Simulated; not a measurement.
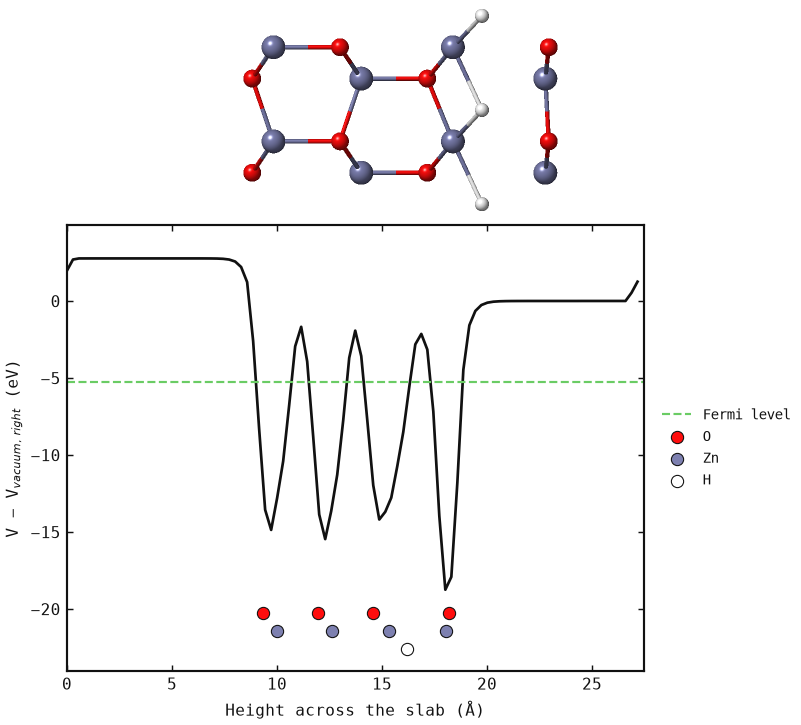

Plane-averaged electrostatic potential energy of an electron across the slab; circles at the bottom mark the heights of the atoms (positions after relaxation). The structure is drawn too. System: a (001) slab cut from ZnO (P6_3mc), of composition Zn₄HO₄ (not the bulk's), ended by Zn above and O below, 9 atoms in the cell. Computed with an electronic-structure code: DFT PBEsol, scalar-relativistic, plane waves, PAW, spin-polarised, 9×9×1 k mesh, 420 eV cutoff.

The work function is 5.28 eV at the right face and 8.04 eV at the left. The vacuum level is 2.76 eV higher at the left than at the right, so the slab carries a dipole along its normal; the ramp in the vacuum, at or near the edge of the plot, is the dipole correction that keeps each side flat. The outermost atoms are 8.8 Å apart, which leaves 18.6 Å of vacuum in a cell 27.5 Å high.

The PBEsol relaxation behind this (9 atoms in its input) took 84 s on 2 threads of AMD EPYC 9R45 (Zen 5), with a peak memory of 0.7 GiB. The host was shared, so the time is rough. The program was a development build.
